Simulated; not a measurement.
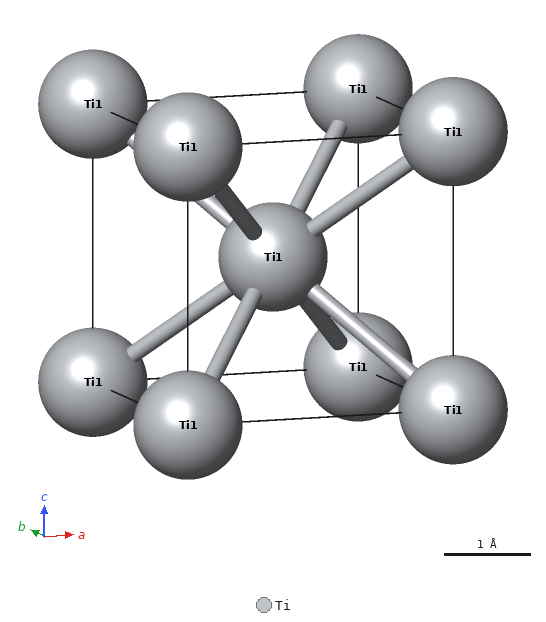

**Figure 1.** The structure (ball-and-stick view of the cell 2 times as large as that of the calculation, set on its symmetry axes, seen slightly off an axis; atoms are numbered from 1 in the order of the input). An atom can appear more than once, as a periodic image. Near neighbours in the periodic cell (some may lie outside the picture): Ti has 8 Ti at 2.84 Å.

# From Ti to Zr

System: Ti (1 atom in the cell).
Method of the first run: DFT PBEsol, scalar-relativistic, plane waves, PAW, no spin polarisation.
System of the second run: Zr (Im-3m, 1 atom in the cell).

On the first run: The structure derives from an entry of the Crystallography Open Database. On the second run: The structure was made by swapping elements on the sites of another compound; it need not be a known phase. It belongs to a series of runs on one base structure; here: Ti -> Zr on all its sites. Text and figures count atoms from 1; the logs count them from 0 in places.

### The input, the first run
```yaml
crystal:
  lattice:
    - [-1.641, 1.641, 1.641]
    - [1.641, -1.641, 1.641]
    - [1.641, 1.641, -1.641]
  atoms:
    - { symbol: Ti, position: [0.0, 0.0, 0.0] }
basis:
  ecutwfc: 420
kpoints:
  mp_grid: { grid: [8, 8, 8] }
hamiltonian:
  xc: pbesol
scf:
  occupations: { method: gaussian, width: 0.1 }
output:
  forces: true
  stress: true
  eigenvalues: true
```

Command:
```bash
dft run input.yaml --threads 1 --pin off --max-ram 2560MiB --backend cpu --events-out ev --progress --plain --runs-dir out
```

Hardware: 1 thread of Arm Neoverse V2, 24 GiB of memory available, shared host.

### Output, shortened to warnings, some set-up lines, iterations and results (the first run)
```
Basis set: ecut = 420 eV, 369 PW (Γ), exchange–correlation on 40×40×40 points (8 copies of the dense FFT grid, shifted against one another)
Symmetry: 48 space group operations
k-points: 29 of 512
Initial density: superposition of atomic densities (neutral atoms: chi_scale 0, normalization atom), corrected by the library's trained network
[...]
SCF iter   1: F=—  HF=-2473.775716 eV  |F-HF|=—  |Δ(HF+E_count)|=         —  Δρ=4.61e-3  dr2=1.96e-3  ethr=1.77e-3  ⟨swp⟩=4.4  Hψ=1530  notcnv=0
SCF iter   2: F=—  HF=-2473.774897 eV  |F-HF|=—  |Δ(HF+E_count)|=   8.19e-4  Δρ=1.40e-3  dr2=2.96e-4  ethr=1.64e-5  ⟨swp⟩=2.9  Hψ=755  notcnv=0  defer=2
SCF iter   3: F=—  HF=-2473.774860 eV  |F-HF|=—  |Δ(HF+E_count)|=   3.67e-5  Δρ=7.75e-4  dr2=4.79e-5  ethr=2.47e-6  ⟨swp⟩=1.8  Hψ=333  notcnv=0  defer=3
SCF iter   4: F=—  HF=-2473.774857 eV  |F-HF|=—  |Δ(HF+E_count)|=   3.25e-6  Δρ=3.41e-4  dr2=9.26e-6  ethr=3.99e-7  ⟨swp⟩=1.0  Hψ=287  notcnv=0  defer=3
SCF iter   5: F=—  HF=-2473.774857 eV  |F-HF|=—  |Δ(HF+E_count)|=   2.55e-7  Δρ=7.07e-5  dr2=4.08e-7  ethr=7.72e-8  ⟨swp⟩=1.0  Hψ=287  notcnv=0  defer=3
SCF iter   6: F=-2473.774857 eV  HF=-2473.774857 eV  |F-HF|=5.53e-10  |Δ(HF+E_count)|=   3.56e-9  Δρ=7.30e-6  dr2=5.35e-9  ethr=8.33e-10  ⟨swp⟩=4.6  Hψ=1237  notcnv=0
SCF 1 converged in 6 iterations: F = -2473.774857 eV  dr2 = 5.35e-9
SCF converged after 6 iterations
Free energy (F): -2473.774857 eV
Harris-Foulkes:  -2473.774857 eV  (|F-HF|=5.53e-10)
Internal energy: -2473.763074 eV  (E = F + TS)
E sigma→0 (E₀):  -2473.768965 eV
Entropy (-TS):   -0.011783 eV (-11.783 meV/atom)
Fermi energy:    12.729763 eV
--- Per-component energies (eV) ---
  E_band       = -160.405935
  E_kinetic    = 271.868305
  E_local      = -823.521552  (includes V_loc(G=0)·N_el)
  E_nonlocal   = 9.674897
  E_hartree    = 336.633851
  E_xc         = -96.372166
  E_vxc        = -121.069178  (∫ρ·V_xc dr)
  E_paw        = -1022.562403  (= ΣΔE_a)
  E_vpaw       = -170.625551  (= ΣTr[D̂ρ^β])
  E_aug_tail   = 0.000115  (compensation charges beyond the density's cutoff)
  E_ewald      = -1149.623506
  E_core_change = 0.139384  (= ΣΔE_core)
  E_smearing   = -0.011783  (= −TS)
  E_closure    = 0.000000  (closes the sum)
  Σ components = -2473.774857   (vs F -2473.774857, Δ=0.00e0)
--- Forces (eV/Å), atoms counted from 1 ---
  atom   1  Ti     0.00000000    -0.00000000    -0.00000000
  max |Σ_I F_I| component: 1.44e-32 eV/Å
--- Stress (GPa, compression-positive) ---
       -6.924523      -0.000000       0.000000
       -0.000000      -6.924523       0.000000
        0.000000      -0.000000      -6.924523
  P = ⅓ Tr σ = -6.9245 GPa (-69.245 kbar)
```

For the second run the input was changed thus:
```diff
-    - [-1.641, 1.641, 1.641]
-    - [1.641, -1.641, 1.641]
-    - [1.641, 1.641, -1.641]
+    - [-1.7084137364, 1.7084137364, 1.7084137364]
+    - [1.7084137364, -1.7084137364, 1.7084137364]
+    - [1.7084137364, 1.7084137364, -1.7084137364]
-    - { symbol: Ti, position: [0.0, 0.0, 0.0] }
+    - { symbol: Zr, position: [0.0, 0.0, 0.0] }
```

How does the second run compare with the first run?

The total energies belong to different systems, so their difference says nothing on which is more stable or more accurate. The pressure goes from −6.92 to 10.58 GPa. The volume per atom goes from 17.68 to 19.95 Å³. The number of SCF iterations is the same. The plane waves at Γ go from 369 to 381.

### Output, shortened to warnings, some set-up lines, iterations and results (the second run)
```
Basis set: ecut = 420 eV, 381 PW (Γ), exchange–correlation on 40×40×40 points (8 copies of the dense FFT grid, shifted against one another)
Symmetry: 48 space group operations
k-points: 29 of 512
Initial density: superposition of atomic densities (neutral atoms: chi_scale 0, normalization atom), corrected by the library's trained network
[...]
SCF iter   1: F=—  HF=-4128.503019 eV  |F-HF|=—  |Δ(HF+E_count)|=         —  Δρ=3.97e-3  dr2=1.58e-3  ethr=1.77e-3  ⟨swp⟩=5.0  Hψ=1635  notcnv=0
SCF iter   2: F=—  HF=-4128.502506 eV  |F-HF|=—  |Δ(HF+E_count)|=   5.13e-4  Δρ=1.77e-3  dr2=2.87e-4  ethr=1.31e-5  ⟨swp⟩=2.2  Hψ=644  notcnv=0
SCF iter   3: F=—  HF=-4128.502478 eV  |F-HF|=—  |Δ(HF+E_count)|=   2.83e-5  Δρ=2.50e-4  dr2=6.45e-6  ethr=2.39e-6  ⟨swp⟩=1.0  Hψ=287  notcnv=0
SCF iter   4: F=—  HF=-4128.502477 eV  |F-HF|=—  |Δ(HF+E_count)|=   1.06e-6  Δρ=1.74e-5  dr2=1.54e-8  ethr=5.38e-8  ⟨swp⟩=2.3  Hψ=467  notcnv=0
SCF iter   5: F=-4128.502477 eV  HF=-4128.502477 eV  |F-HF|=1.43e-10  |Δ(HF+E_count)|=   1.02e-8  Δρ=3.34e-6  dr2=5.91e-10  ethr=1.28e-10  ⟨swp⟩=2.0  Hψ=437  notcnv=0
SCF iter   6: F=-4128.502477 eV  HF=-4128.502477 eV  |F-HF|=9.09e-13  |Δ(HF+E_count)|=  1.75e-10  Δρ=1.71e-7  dr2=1.78e-12  ethr=4.92e-12  ⟨swp⟩=1.8  Hψ=878  notcnv=0
SCF 1 converged in 6 iterations: F = -4128.502477 eV  dr2 = 1.78e-12
SCF converged after 6 iterations
Free energy (F): -4128.502477 eV
Harris-Foulkes:  -4128.502477 eV  (|F-HF|=9.09e-13)
Internal energy: -4128.493155 eV  (E = F + TS)
E sigma→0 (E₀):  -4128.497816 eV
Entropy (-TS):   -0.009322 eV (-9.322 meV/atom)
Fermi energy:    16.305836 eV
--- Per-component energies (eV) ---
  E_band       = -63.521288
  E_kinetic    = 337.305150
  E_local      = -555.443485  (includes V_loc(G=0)·N_el)
  E_nonlocal   = 83.315382
  E_hartree    = 172.923383
  E_xc         = -161.775674
  E_vxc        = -192.135354  (∫ρ·V_xc dr)
  E_paw        = -2900.724112  (= ΣΔE_a)
  E_vpaw       = -82.409766  (= ΣTr[D̂ρ^β])
  E_aug_tail   = 0.000024  (compensation charges beyond the density's cutoff)
  E_ewald      = -1104.259544
  E_core_change = 0.165720  (= ΣΔE_core)
  E_smearing   = -0.009322  (= −TS)
  E_closure    = 0.000000  (closes the sum)
  Σ components = -4128.502477   (vs F -4128.502477, Δ=0.00e0)
--- Forces (eV/Å), atoms counted from 1 ---
  atom   1  Zr    -0.00000000     0.00000000     0.00000000
  max |Σ_I F_I| component: 5.14e-32 eV/Å
--- Stress (GPa, compression-positive) ---
       10.579431       0.000000      -0.000000
       -0.000000      10.579431      -0.000000
        0.000000       0.000000      10.579431
  P = ⅓ Tr σ = 10.5794 GPa (105.794 kbar)
```

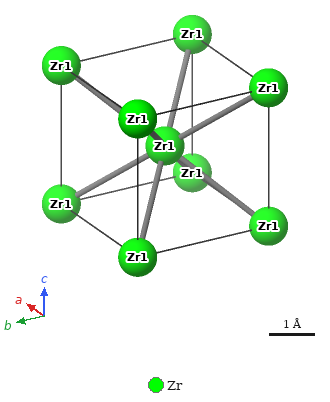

**Figure 2.** The input structure of the second run (ball-and-stick view of the cell 2 times as large as that of the calculation, set on its symmetry axes, seen at an oblique angle; atoms are numbered from 1 in the order of the input). An atom can appear more than once, as a periodic image.

### The two runs side by side

```csv
quantity,the first run,the second run
outcome,converged,converged
free energy per atom (eV),−2473.7749,−4128.5025
"energy per atom, smearing taken to zero (eV)",−2473.7690,−4128.4978
gap on the mesh (eV),0.00,0.00
pressure (GPa),−6.92,10.58
volume per atom (Å³),17.68,19.95
largest force (eV/Å),0.000,0.000
SCF iterations,6,6
irreducible k-points,29,29
plane waves at Γ,369,381
```

For the first run: The cell is under a tension of 6.9 GPa at this level, so it is not at its volume of zero pressure. For the second run: The cell is under a pressure of 10.6 GPa at this level, so it is not at its volume of zero pressure.
